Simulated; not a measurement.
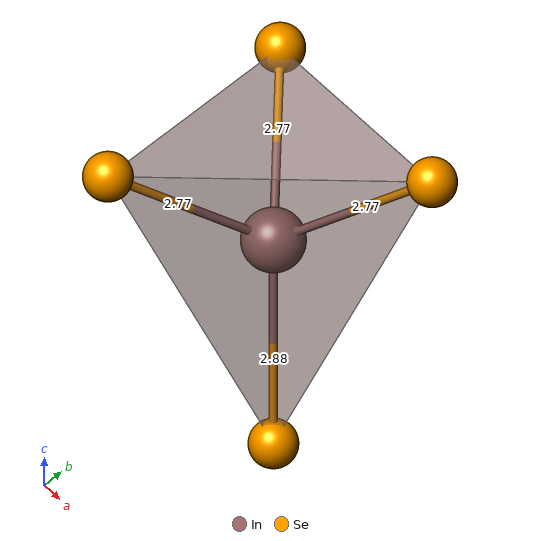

Coordination of In1 (3a) in In₂Se₃ (R3m); bond lengths in Å. The shape measure S (0 to 100) is the computed least-squares distance from an ideal polyhedron; S = 0 means ideal. Source: a calculation's input that goes back to an entry of the Crystallography Open Database (an earlier step may have relaxed or displaced it).

**What geometry does the central atom have?**

InSe4: a clearly distorted tetrahedron (coordination number 4, S = 2.18; next best see-saw, S = 8.3).

**Estimate τ4 from the two largest angles.**

The largest angles are 122.3° and 122.3°, so τ4 = 0.82 (1 for a tetrahedron, 0 for a square plane).

**Does the central atom sit at the centroid of its ligands?**

No, it is displaced by 0.39 Å; the site symmetry is 3m.

The PBEsol single point behind this (5 atoms in its input) was stopped at its time limit after 37 s of wall time on one thread (processor not recorded). The program was a development build.
